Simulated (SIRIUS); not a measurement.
# A series of single points on In

System: In (1 atom in the cell).
Method: Kohn-Sham DFT of a periodic cell, PBE, dojo-sr-pbe-0.4.1-standard, no spin polarisation (SIRIUS 7.12.0).

The 7 runs differ only in the geometry, by an even scaling of the cell at fixed fractional positions. The structure derives from an entry of the Crystallography Open Database.

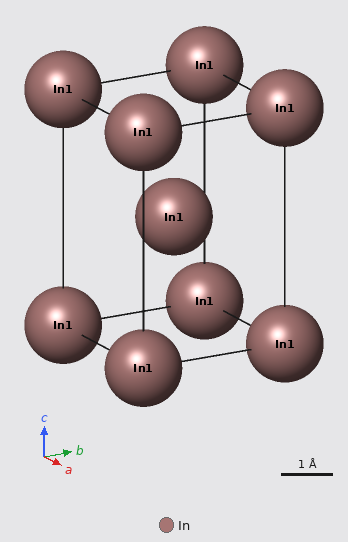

Figure 1. The structure of run 4 (spheres-only view of the cell 2 times as large as that of the calculation, set on its symmetry axes, seen at an oblique angle; atoms are numbered from 1 in the order of the input).

## Input of run 4
```
{
  "control": {
    "processing_unit": "cpu",
    "verbosity": 2,
    "num_bands_to_print": 13,
    "print_forces": true,
    "print_stress": true
  },
  "parameters": {
    "electronic_structure_method": "pseudopotential",
    "xc_functionals": ["XC_GGA_X_PBE", "XC_GGA_C_PBE"],
    "gk_cutoff": 8.4,
    "pw_cutoff": 16.8,
    "ngridk": [11, 11, 11],
    "shiftk": [0, 0, 0],
    "smearing": "fermi_dirac",
    "smearing_width": 0.0018374661,
    "num_bands": 13,
    "num_mag_dims": 0,
    "num_dft_iter": 100,
    "energy_tol": 1e-08,
    "density_tol": 1e-06
  },
  "iterative_solver": {
    "type": "davidson",
    "min_tolerance": 1e-10
  },
  "mixer": {
    "type": "anderson",
    "beta": 0.7,
    "max_history": 8
  },
  "settings": {
    "tol_ne": 1e-10
  },
  "unit_cell": {
    "lattice_vectors": [
      [-3.071693123795, 3.071693123795, 4.674615514487],
      [3.071693123795, -3.071693123795, 4.674615514487],
      [3.071693123795, 3.071693123795, -4.674615514487]
    ],
    "atom_coordinate_units": "lattice",
    "atom_types": ["In"],
    "atom_files": {
      "In": "In.json"
    },
    "atoms": {
      "In": [
        [0.0, 0.0, 0.0]
      ]
    }
  }
}
```

Command:
```bash
upf_to_json In.upf
OMP_NUM_THREADS=1 sirius.scf --input=sirius.json --output=out.json --task=0
```

Lattice vectors (Å) and fractional positions of run 4:
```
  -1.625470    1.625470    2.473700
   1.625470   -1.625470    2.473700
   1.625470    1.625470   -2.473700
In  0.000000  0.000000  0.000000
```

Run 2 differs from it as follows:
```diff
-      [-3.071693123795, 3.071693123795, 4.674615514487],
-      [3.071693123795, -3.071693123795, 4.674615514487],
-      [3.071693123795, 3.071693123795, -4.674615514487]
+      [-3.030178668246, 3.030178668246, 4.611437289856],
+      [3.030178668246, -3.030178668246, 4.611437289856],
+      [3.030178668246, 3.030178668246, -4.611437289856]
```

## Results, with one run withheld

```csv
run,volume per atom (Å³),"free energy per atom, from the lowest run given (meV)",pressure (GPa)
1,24.575,42.23,5.25
2,25.098,?,?
3,25.621,15.77,2.94
4,26.144,7.74,1.99
5,26.666,2.64,1.14
6,27.189,0.15,0.39
7,27.712,0.00,−0.29
```

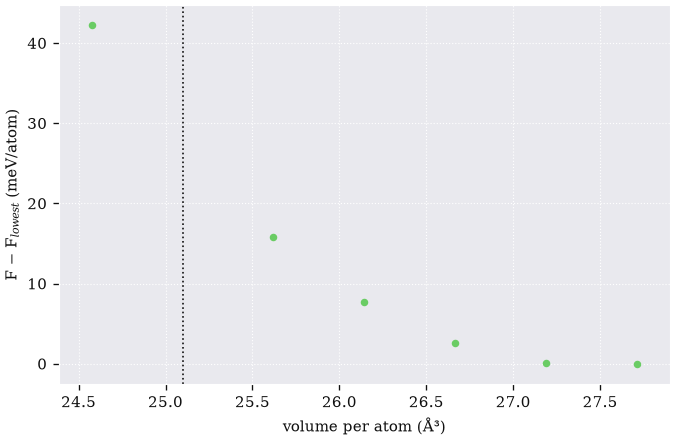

Figure 2. Free energy per atom of the runs given; the dotted line marks run 2.

Fit the runs given and predict run 2.

A cubic polynomial in V^(−2/3) (the Birch–Murnaghan form), fitted to the 6 runs given, misses them by at most 0.01 meV per atom. With x = V^(−2/3) − 0.11312 Å⁻², it reads F = 6.0928 + 3824.1 x + 5.9076e+05 x² + 3.0362e+06 x³ (meV per atom). At run 2 it gives 27.14 meV per atom, and the run itself gives 27.13. The slope of the fit gives a pressure −dF/dV of 4.03 GPa there, and the run prints 4.02 GPa. The fit has its minimum at 27.486 Å³ per atom, where V d²F/dV² gives 35 GPa. Cell shape and fractional positions are held, so this is the stiffness under even scaling; the relaxed bulk modulus wasn't computed.

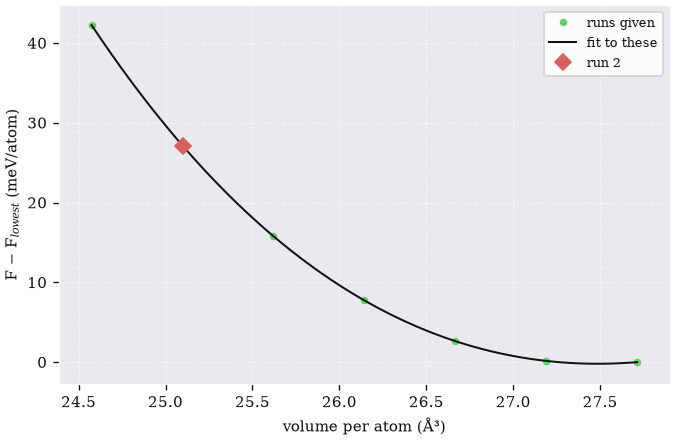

Figure 3. The fit and the withheld run.

## Some lines of the output (run 2)
```
[...]
[find] Free energy (E-TS)             :     -66.45139535 (Ha),    -132.90279070 (Ry)
[find] Efermi                         :       0.41131893
[find] Total energy                   :     -66.45126548 (Ha),    -132.90253097 (Ry)
[find] Free energy (E-TS)             :     -66.45139544 (Ha),    -132.90279089 (Ry)
[find] Efermi                         :       0.41131874
[find] Total energy                   :     -66.45126553 (Ha),    -132.90253105 (Ry)
[find] Free energy (E-TS)             :     -66.45139548 (Ha),    -132.90279097 (Ry)
[find] Efermi                         :       0.41131897
[find] Total energy                   :     -66.45126554 (Ha),    -132.90253109 (Ry)
[find] Free energy (E-TS)             :     -66.45139550 (Ha),    -132.90279100 (Ry)
[find] Efermi                         :       0.41131902
[find] Total energy                   :     -66.45126555 (Ha),    -132.90253110 (Ry)
[find] Free energy (E-TS)             :     -66.45139551 (Ha),    -132.90279102 (Ry)
[find] Efermi                         :       0.41131905
```

Time and hardware: 7 timed runs behind this (PBE single point) needed 28 to 37 s of wall time each (median 34 s), on one thread of Intel Xeon 6975P-C (Granite Rapids). The hosts were shared with other jobs.
